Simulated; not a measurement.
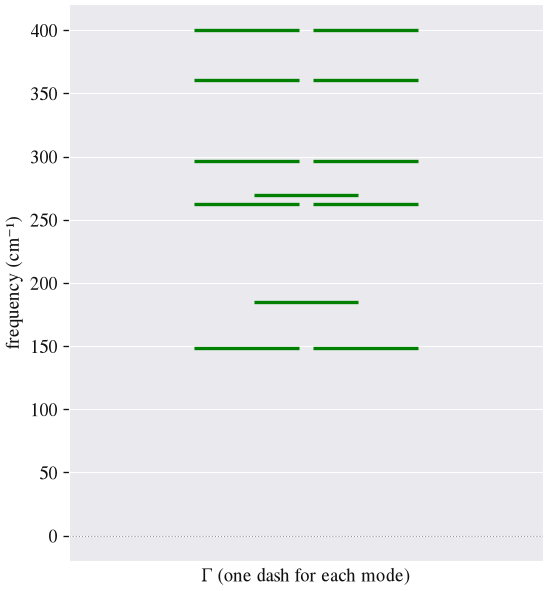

The plot gives the computed zone-centre optical phonon frequencies (the three acoustic modes are left out).

Calculation: harmonic phonon frequencies at the zone centre with atoms at rest in the given cell, without the long-range term of polar modes, the three translations left out, imaginary frequencies are negative; plane waves with PAW datasets, Γ-centred k mesh. Level: LDA, no spin polarisation.

For which of these solids was it computed?
A. Al₃Ru₂, I4/mmm (No. 139), 13.2 Å³/atom
B. Au, P6_3/mmc (No. 194), 16.6 Å³/atom
C. BeH₂, Fm-3m (No. 225), 5.0 Å³/atom

Answer. A, Al₃Ru₂: modes from 148.3 to 403.1 cm⁻¹. The others give: Au, modes from 40.0 to 152.5 cm⁻¹; BeH₂, modes from 448.1 to 1210.3 cm⁻¹.

For Al₃Ru₂, limits of the calculation: metal sensitive to the k mesh.

For Au, limits of the calculation: metal sensitive to the k mesh.

For BeH₂, limits of the calculation: metal sensitive to the k mesh.

Cost: of two of the runs behind this (LDA phonon), the shorter took 17 s of wall time and the longer 72 s, on one thread of Arm Neoverse N1 or Intel Xeon Platinum 8488C (Sapphire Rapids). The hosts were shared, and the program was a development build.
